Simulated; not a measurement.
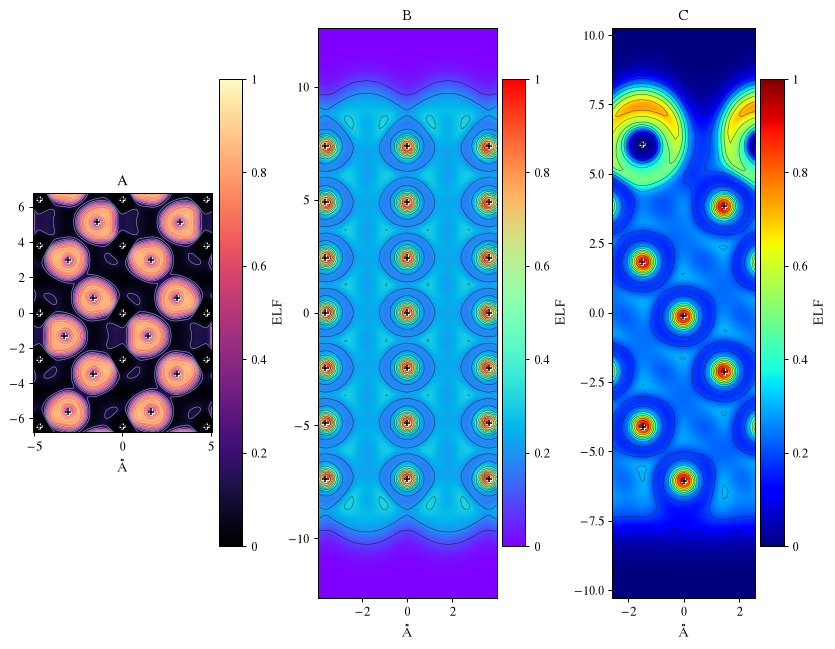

The ELF of 3 systems, each on a plane through atoms (crosses mark nuclei in the plane).

These are results of an electronic-structure code, DFT LDA, scalar-relativistic, plane waves, PAW, not measurements.

System 1: Cu (slab), the (010) plane of the calculation cell, a cut from vacuum to vacuum. Computed without spin polarisation.

```xyz
15
Lattice="3.6150 0.0000 0.0000 0.0000 2.5562 0.0000 0.0000 0.0000 31.8933" Properties=species:S:1:pos:R:3 pbc="T T T"
Cu    0.0000    0.0000    7.5262
Cu    1.8075    1.2781    8.5828
Cu    0.0000    0.0000    9.8751
Cu    1.8075    1.2781   11.0654
Cu    0.0000    0.0000   12.2936
Cu    1.8075    1.2781   13.5091
Cu    0.0000    0.0000   14.7277
Cu    1.8075    1.2781   15.9467
Cu    0.0000    0.0000   17.1656
Cu    1.8075    1.2781   18.3843
Cu    0.0000    0.0000   19.5997
Cu    1.8075    1.2781   20.8279
Cu    0.0000    0.0000   22.0182
Cu    1.8075    1.2781   23.3105
Cu    0.0000    0.0000   24.3671
```

System 2: Cu19Te (slab), the (100) plane of the calculation cell, a cut from vacuum to vacuum. Computed without spin polarisation.

```
CELL_PARAMETERS angstrom
7.66857 0.00000 0.00000
0.00000 4.42745 0.00000
0.00000 0.00000 28.43561
ATOMIC_POSITIONS crystal
Cu 0.00063 0.00055 0.32734
Cu 0.16603 0.50055 0.32734
Cu 0.33330 0.00209 0.32739
Cu 0.50061 0.50026 0.32741
Cu 0.66605 0.00026 0.32741
Cu 0.83337 0.50209 0.32739
Cu 0.16669 0.16792 0.39633
Cu 0.33333 0.66748 0.39625
Cu 0.49990 0.16722 0.39640
Cu 0.66677 0.66722 0.39640
Cu 0.83333 0.16748 0.39625
Cu 0.99998 0.66792 0.39633
Cu 0.33335 0.33434 0.46609
Cu 0.49976 0.83284 0.46612
Cu 0.66691 0.33284 0.46612
Cu 0.83332 0.83434 0.46609
Cu 0.99961 0.33432 0.46600
Cu 0.16706 0.83432 0.46600
Cu 0.00003 0.00167 0.53584
Cu 0.16664 0.50167 0.53584
Cu 0.33393 0.00012 0.53601
Cu 0.50033 0.49863 0.53612
Cu 0.66634 0.99863 0.53612
Cu 0.83273 0.50012 0.53601
Cu 0.16788 0.16856 0.60583
Cu 0.33448 0.66578 0.60540
Cu 0.50076 0.16458 0.60678
Cu 0.66591 0.66458 0.60678
Cu 0.83219 0.16578 0.60540
Cu 0.99879 0.66856 0.60583
Cu 0.33640 0.33299 0.67596
Cu 0.50045 0.83150 0.67664
Cu 0.66622 0.33150 0.67664
Cu 0.83026 0.83299 0.67596
Cu 0.99864 0.33516 0.67424
Cu 0.16803 0.83516 0.67424
Cu 0.00412 0.66380 0.74531
Cu 0.16255 0.16380 0.74531
Te 0.82156 0.16351 0.75428
Te 0.34511 0.66351 0.75428
```

System 3: Al2O3, the (010) plane of the conventional cell. Space group R-3c.

```
CELL_PARAMETERS angstrom
4.72922 0.00000 0.00000
-2.36461 4.09562 0.00000
0.00000 0.00000 12.89158
ATOMIC_POSITIONS crystal
Al 0.66667 0.33333 0.18535
Al 0.33333 0.66667 0.51869
Al 0.00000 0.00000 0.85202
Al 0.33333 0.66667 0.31465
Al 0.00000 0.00000 0.64798
Al 0.66667 0.33333 0.98131
Al 0.00000 0.00000 0.14798
Al 0.66667 0.33333 0.48131
Al 0.33333 0.66667 0.81465
Al 0.33333 0.66667 0.01869
Al 0.00000 0.00000 0.35202
Al 0.66667 0.33333 0.68535
O 0.97252 0.33333 0.08333
O 0.63918 0.66667 0.41667
O 0.30585 0.00000 0.75000
O 0.66667 0.63918 0.08333
O 0.33333 0.97252 0.41667
O 0.00000 0.30585 0.75000
O 0.36082 0.02748 0.08333
O 0.02748 0.36082 0.41667
O 0.69415 0.69415 0.75000
O 0.69415 0.00000 0.25000
O 0.36082 0.33333 0.58333
O 0.02748 0.66667 0.91667
O 0.00000 0.69415 0.25000
O 0.66667 0.02748 0.58333
O 0.33333 0.36082 0.91667
O 0.30585 0.30585 0.25000
O 0.97252 0.63918 0.58333
O 0.63918 0.97252 0.91667
```

**Match each panel to its system.**

Panel A is system 3, Al2O3: the plane holds Al and O. Al–O (1.84 Å): the ELF peaks at about 0.85 in the valence shell of O, 0.7 Å from its nucleus, and is about 0.80 at the midpoint. Panel B is system 1, Cu: the plane holds Cu. Cu–Cu (2.44 Å): the ELF is about 0.20 at the midpoint (no localised pair shows between them). Panel C is system 2, Cu19Te: the plane holds Cu and Te.

Wall-clock times: LDA cell relaxation (10 atoms), 7.2 s; LDA relaxation (2 runs, 15 to 40 atoms), 7.5 to 29 min each. They ran on 8 threads of Arm Neoverse V1 or Intel Xeon Platinum 8488C (Sapphire Rapids). Launch command of the longest: `dft run input.yaml --threads 8 --pin off --max-ram 30720MiB --backend cpu --events-out ev --progress --plain --runs-dir out`. Each time covers all that its run computed. The hosts were shared with other jobs. The program was a development build.
